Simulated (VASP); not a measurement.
**Ga: 7 runs along one coordinate**

System: Ga (1 atom in the cell).
Method: Kohn-Sham DFT of a periodic cell, PBE, VASP PAW PBE potentials, recommended, no spin polarisation (VASP 6.6.1).

The 7 runs differ only in the geometry, by an even scaling of the cell at fixed fractional positions. The structure derives from a Materials Project entry.

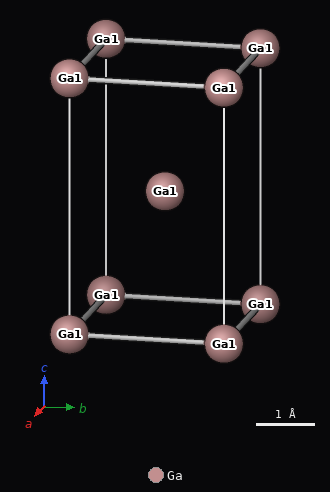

Figure 1. The structure of run 4 (ball-and-stick view of the cell 2 times as large as that of the calculation, set on its symmetry axes, seen slightly off an axis; atoms are numbered from 1 in the order of the input).

### INCAR of run 4
```
PREC = Accurate
ENCUT = 520
EDIFF = 1E-7
ISMEAR = -1
SIGMA = 0.05
LREAL = False
LASPH = True
NELM = 60
ALGO = Normal
ISIF = 2
LWAVE = False
LCHARG = False
GGA = PE
NBANDS = 12
```

### KPOINTS of run 4
```
Automatic mesh
0
Gamma
  13 13 13
```

### POSCAR of run 4
```
Ga
1.0
   -1.3843987196      1.3843987196      2.3112238365
    1.3843987196     -1.3843987196      2.3112238365
    1.3843987196      1.3843987196     -2.3112238365
Ga
1
Direct
    0.0000000000      0.0000000000      0.0000000000
```

Command:
```bash
cat potpaw_PBE.64/Ga_d/POTCAR > POTCAR
mpirun -np 1 vasp_std > vasp.out
```

Run 5 has the same physical settings and fractional positions; its lattice vectors (Å) are:
```
  -1.393567    1.393567    2.326530
   1.393567   -1.393567    2.326530
   1.393567    1.393567   -2.326530
```

### Results, with one run withheld

| run | volume per atom (Å³) | free energy per atom, from the lowest run given (meV) | pressure (GPa) |
| --- | --- | --- | --- |
| 1 | 16.655 | 51.33 | 8.49 |
| 2 | 17.010 | 34.56 | 6.67 |
| 3 | 17.364 | 21.60 | 5.04 |
| 4 | 17.718 | 12.03 | 3.59 |
| 5 | 18.073 | ? | ? |
| 6 | 18.427 | 1.58 | 1.19 |
| 7 | 18.781 | 0.00 | 0.21 |

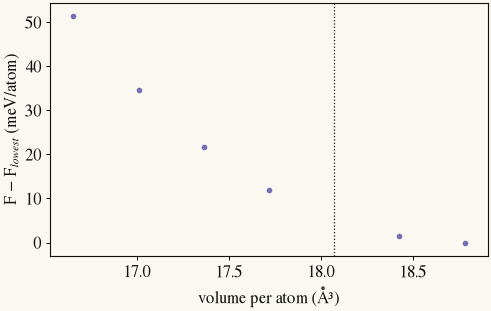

Figure 2. Free energy per atom of the runs given; the dotted line marks run 5.

Estimate the energy of run 5 from the others.

A cubic polynomial in V^(−2/3) (the Birch–Murnaghan form), fitted to the 6 runs given, misses them by at most 0.02 meV per atom. With x = V^(−2/3) − 0.14761 Å⁻², it reads F = 14.055 + 4419.2 x + 3.5672e+05 x² + 1.6209e+06 x³ (meV per atom). At run 5 it gives 5.47 meV per atom, and the run itself gives 5.48. The slope of the fit gives a pressure −dF/dV of 2.34 GPa there, and the run prints 2.31 GPa. The fit has no minimum inside this range.

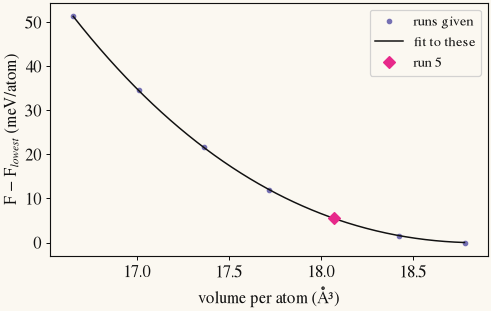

Figure 3. The fit and the withheld run.

### OSZICAR and lines of OUTCAR (run 5)
```
N       E                     dE             d eps       ncg     rms          rms(c)
DAV:   1     0.446243244683E+02    0.44624E+02   -0.66806E+03  5028   0.191E+03
DAV:   2    -0.721241231259E+00   -0.45346E+02   -0.43674E+02  4976   0.267E+02
DAV:   3    -0.289522126070E+01   -0.21740E+01   -0.21679E+01  5400   0.462E+01
DAV:   4    -0.291264299415E+01   -0.17422E-01   -0.17420E-01  5404   0.446E+00
DAV:   5    -0.291282579493E+01   -0.18280E-03   -0.18280E-03  5640   0.440E-01    0.910E-01
DAV:   6    -0.288885805302E+01    0.23968E-01   -0.37610E-02  5908   0.401E+00    0.464E-01
DAV:   7    -0.288326188919E+01    0.55962E-02   -0.73690E-03  6844   0.150E+00    0.125E-01
DAV:   8    -0.288264468038E+01    0.61721E-03   -0.71367E-04  5704   0.494E-01    0.921E-03
DAV:   9    -0.288264874652E+01   -0.40661E-05   -0.81568E-06  6288   0.397E-02    0.334E-03
DAV:  10    -0.288264934805E+01   -0.60153E-06   -0.26360E-07  5464   0.703E-03    0.326E-04
DAV:  11    -0.288264926829E+01    0.79766E-07   -0.60643E-09  3636   0.133E-03
   1 F= -.28826493E+01 E0= -.28811138E+01  d E =-.307102E-02
[... from OUTCAR:]
  free energy    TOTEN  =        -2.88264927 eV
  energy without entropy =       -2.87957824  energy(sigma->0) =       -2.88111376
 E-fermi :   5.8986     XC(G=0): -11.2343     alpha+bet :-12.1358
  free  energy   TOTEN  =        -2.8826492683 eV
  energy  without entropy=       -2.8795782446  energy(sigma->0) =       -2.88111376
```

Wall time of the runs: PBE single point, 15 s; PBE equation of state (6 runs), 22 to 26 s each. They ran on one MPI rank of Intel Xeon Platinum 8559C (Emerald Rapids). This isn't a like-for-like benchmark. The hosts were shared with other jobs.
